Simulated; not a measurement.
Input of the run:

```yaml
crystal:
  lattice:
    - [0.0, 2.82891, 2.7723318]
    - [2.82891, 0.0, 2.7723318]
    - [2.82891, 2.82891, 0.0]
  atoms:
    - { symbol: Ge, position: [0.75, 0.75, 0.75] }
    - { symbol: Ge, position: [0.5, 0.5, 0.5] }
hamiltonian:
  xc: pbe
  pseudopotentials: { kind: paw }
kpoints:
  mp_grid: { grid: [7, 7, 7] }
  band_path:
    path:
      - [[0.0, 0.0, 0.0], [0.0, 0.5, 0.5], [0.2603082049, 0.5, 0.7603082049], [0.3801541025, 0.3801541025, 0.7603082049], [0.0, 0.0, 0.0], [-0.5, -0.5, 0.0], [-0.3801541025, -0.3801541025, 0.2396917951], [0.0, 0.0, 0.5], [-0.25, 0.25, 0.5], [-0.5, -0.2603082049, 0.2396917951], [-0.5, -0.5, 0.0]]
      - [[0.0, 0.5, 0.5], [-0.25, 0.25, 0.5]]
    npoints: 14
scf:
  occupations: { method: fermi_dirac, width: 0.05 }
  n_extra_bands: 6
output:
  forces: true
  stress: true
  eigenvalues: true
  fatbands: false
```

System: Ge, space group I4_1/amd, 2 atoms in the primitive cell.

PBE, built-in PAW, no spin polarisation, no spin-orbit coupling, 7×7×7 k mesh, 420 eV cutoff, Fermi-Dirac smearing of 0.05 eV.

What does the calculation give for the electronic structure? The path is Γ–X–Y–Σ–Γ–Z–Σ1–N–P–Y1–Z|X–P.

The bands leave a gap. The gap along this path is 0.11 eV and direct: both edges lie at Γ. It is not wide against the smearing used. At N the lowest conduction band lies only 0.02 eV higher. The top valence level at Γ is a single band, not degenerate (spin aside). The next level lies only 0.15 eV lower. The top valence band spans 4.1 eV and the lowest conduction band 4.4 eV. The direct gaps are 8.10 eV at Y, 3.88 eV at X and 0.11 eV at Γ.

Spin-orbit coupling is left out, which matters for Ge. The cell is under a strain of −2 % (uniaxial). LDA, GGA and most meta-GGA functionals understate gaps. The cell is at 5 GPa in this functional. In reduced coordinates of the cell that was run, X is (0, 0.5, 0.5), Y is (0.26, 0.5, 0.76), Σ is (0.38, 0.38, 0.76), Z is (−0.5, −0.5, 0), Σ1 is (−0.38, −0.38, 0.24), N is (0, 0, 0.5), P is (−0.25, 0.25, 0.5) and Y1 is (−0.5, −0.26, 0.24).

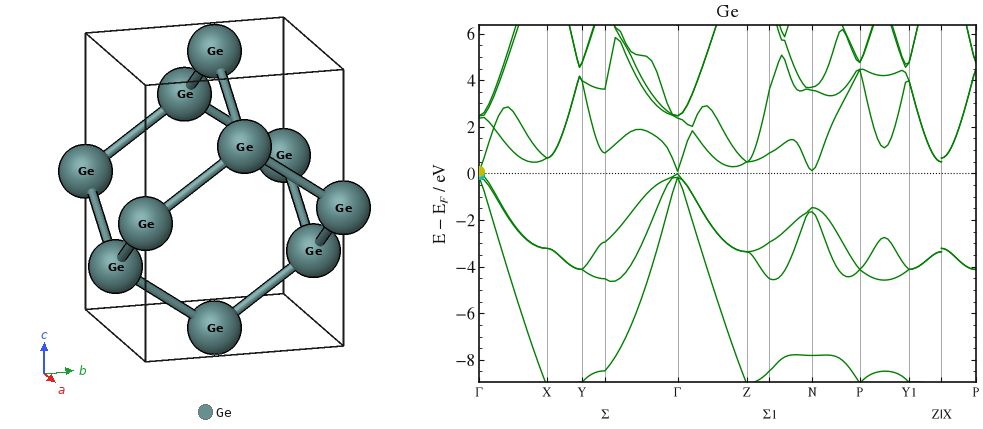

Band structure, beside the structure. Energies are counted from the Fermi level.

Run time: the PBE band structure behind this (2 atoms in its input) took 2.1 s of wall time on 2 threads of Arm Neoverse V2, with a peak memory of 0.31 GiB. Launch command: `dft run input.yaml --threads 2 --pin off --max-ram 5632MiB --backend cpu --events-out ev --progress --plain --runs-dir out`. The host was shared with other jobs. The program was a development build.
